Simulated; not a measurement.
Start from this file.

```
Si O
1.0
     5.03427    0.00000    0.00000
     0.00000    5.03427    0.00000
     0.00000    0.00000    7.02154
Si O
4 8
Cartesian
  1.4965 1.4965 0.0000
  1.0207 4.0136 1.7554
  3.5378 3.5378 3.5108
  4.0136 1.0207 5.2662
  1.2078 0.5047 1.2463
  2.0124 3.7249 3.0017
  3.8265 4.5296 4.7571
  3.0218 1.3094 6.5125
  3.7249 2.0124 4.0199
  4.5296 3.8265 2.2645
  1.3094 3.0218 0.5091
  0.5047 1.2078 5.7752
```

### What crystal do these data define?

Chemical formula SiO$_{2}$. The lattice is primitive tetragonal and the space group P4_12_12 (No. 92). The cell comprises 4 formula units: 4 Si, 8 O. Si is coordinated by four O in a tetrahedral arrangement at 1.62 Å. O bonds to two Si in a bent arrangement at 1.62 Å. The bonds build a three-dimensional framework.

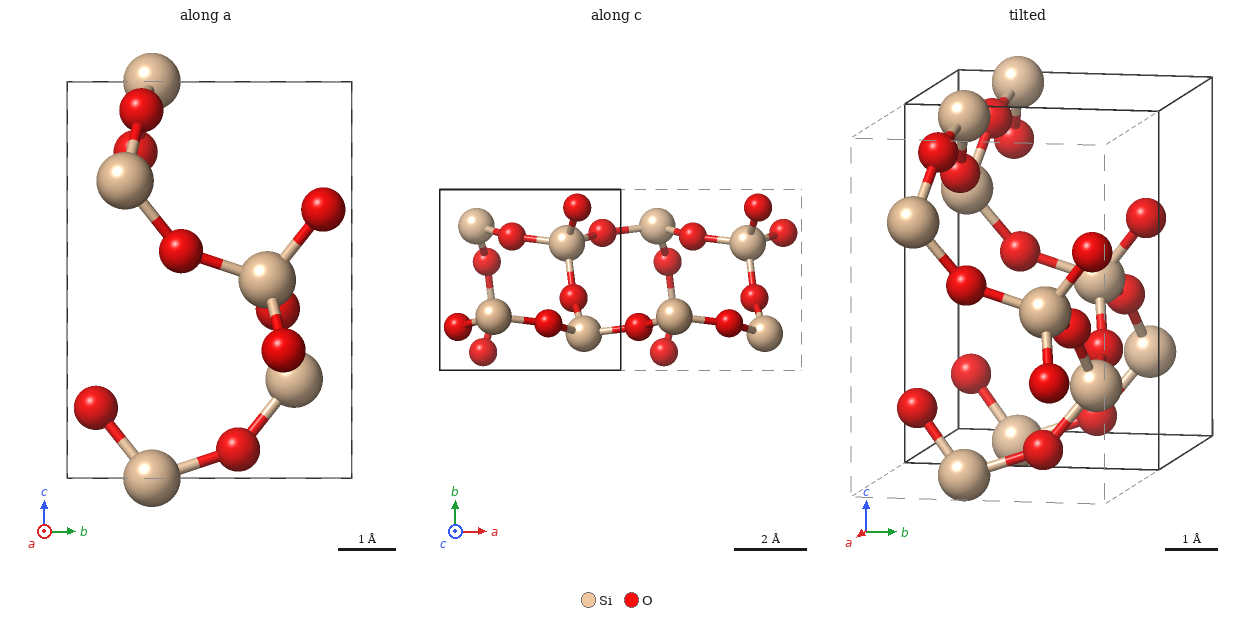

Structure drawing (ball-and-stick), viewed along the a axis, along the c axis and slightly off an axis. The solid box is one conventional unit cell, and 2×1×1 cells are shown. Colours: silicon light orange, oxygen red.

Starting structure: a measured structure from the Crystallography Open Database. Earlier steps of the study may have refined or changed the cell and positions. A calculation with the program used it as input.

Run time: the PBEsol phonon run behind this needed 94 s on 4 threads of Arm Neoverse V1, with a peak memory of 1.5 GiB. Launch command: `dft run input.yaml --threads 4 --pin off --max-ram 7372MiB --backend cpu --events-out ev --progress --plain --runs-dir out`. The host was shared, so the time is rough. The program was a development build.
